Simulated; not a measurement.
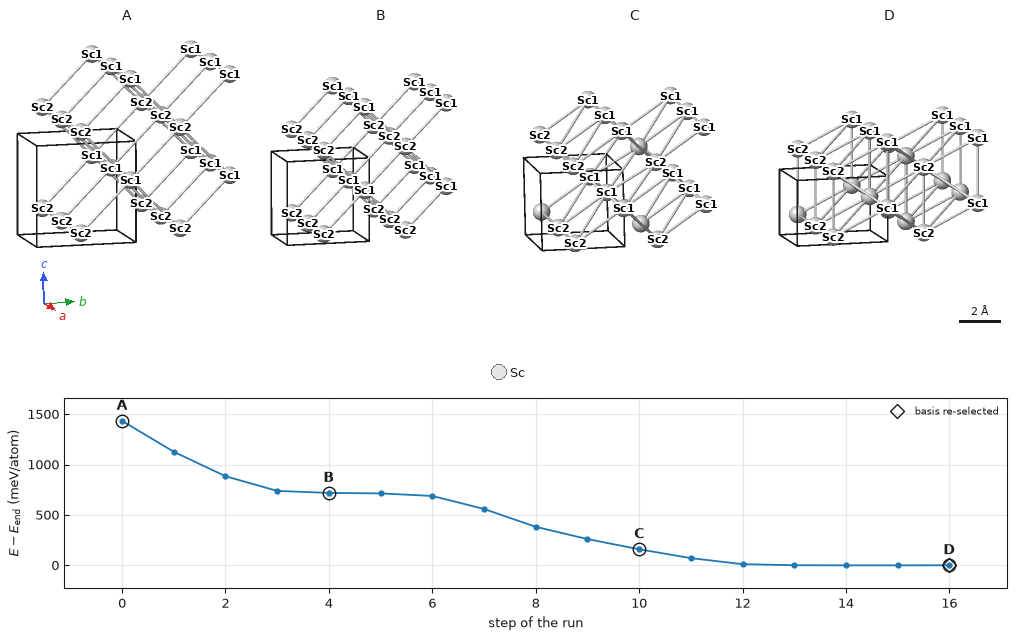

Frames of a relaxation of crystalline Sc (a generated structure, set up in P2_1/m), marked on the history of the run. The picture is a ball-and-stick view of the cell of the calculation, repeated 2 × 2 × 2 with one cell outlined, seen slightly off an axis.

Case: Sb → Sc on all its sites, cell and atoms relaxed.

Theory: DFT PBE, scalar-relativistic, plane waves, PAW. Settings: plane-wave cutoff 420 eV; k-point mesh 12 × 8 × 8; occupations gaussian; smearing width 0.1 eV; no spin polarisation; cell and atoms relaxed; force threshold 0.01 eV/Å; at most 60 steps.

Describe the path.

Answer. The largest moves relative to the cell, 0.82 Å, are those of Sc1 and Sc2. Sc1 goes along +a. The volume changes by −45.8 %, with a 3.573 → 3.270 Å (−8.5 %), b 5.050 → 4.612 Å (−8.7 %), c 5.048 → 3.272 Å (−35.2 %), β 90.1° → 90.0°. Among the contacts that change: Sc1–Sc1 5.048 → 3.272 Å, Sc1–Sc1 (another image) 3.573 → 3.270 Å. New near contacts form: Sc1–Sc2 (5.05 → 3.27 Å). Bond angles that change, for instance: Sc2–Sc1–Sc2 180.0° → 119.9°, Sc1–Sc1–Sc2 90.1° → 60.0°, Sc1–Sc1–Sc2 89.9° → 120.0°. The space group (tolerance 0.01 Å) goes from R-3m (No. 166) to I4/mmm (No. 139). Over 15 accepted moves (16 points after the start) the energy falls by 1433 meV per atom. Largest force component: 0.00057 eV/Å at the start, under 0.0001 eV/Å at the end. The pressure goes from −7.86 to −0.04 GPa. The SCF was repeated once at an unchanged geometry on a basis and grid sized afresh for the cell, which shifted the energy by 0.8 meV per atom at most. The run took roughly 4 core-minutes on a shared host. Energy changes below include the shifts from bases selected anew. From step 0 to 4: volume −44.1 %, energy −715 meV per atom. From step 4 to 10: Sc atoms move most (0.75 Å), volume −4.0 %, energy −559 meV per atom. From step 10 to 16: Sc atoms move most (0.05 Å), volume +1.0 %, energy −159 meV per atom.
